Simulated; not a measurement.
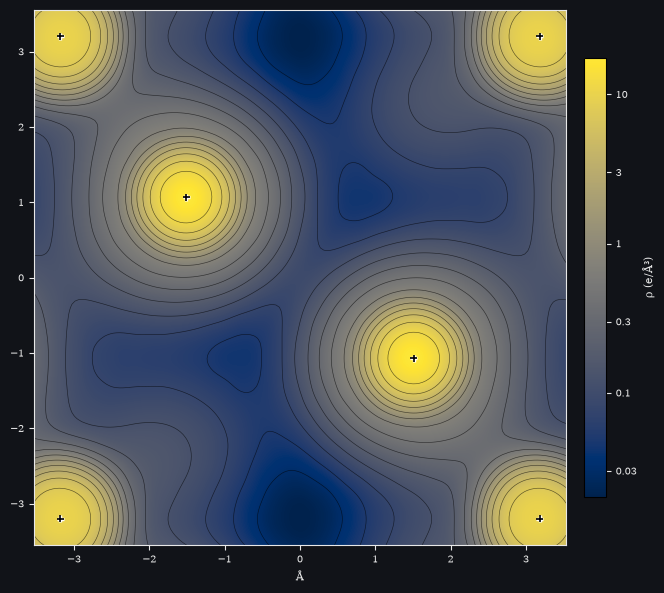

The valence electron density on a plane through atoms (crosses mark nuclei in the plane).

The calculation used an electronic-structure code, DFT, PBEsol, PAW with the program's default frozen-core files, scalar-relativistic.

Candidates:
A. Zr2Au, a = 3.27 Å, b = 3.27 Å, c = 11.50 Å, α = 90.00°, β = 90.00°, γ = 90.00°. Space group I4/mmm; computed without spin polarisation.
B. In2Pt, a = 6.36 Å, b = 6.36 Å, c = 6.36 Å, α = 90.00°, β = 90.00°, γ = 90.00°. Space group Fm-3m.
C. TiTe2, a = 3.70 Å, b = 3.70 Å, c = 6.37 Å, α = 90.00°, β = 90.00°, γ = 120.00°. Space group P-3m1; not relaxed (largest force 0.4 eV/Å); computed without spin polarisation.

> Which candidate gave the map?

Candidate C: TiTe2 on the (110) plane of the conventional cell, which holds Ti and Te. Ti–Te (2.71 Å): ρ is about 0.38 e/Å³ halfway.

Timing: 3 timed runs behind this (inputs of 3 atoms) took 22 to 84 s of wall time each, on one thread of various AMD EPYC and Intel Xeon processors. The hosts were shared with other jobs. The program was a development build.
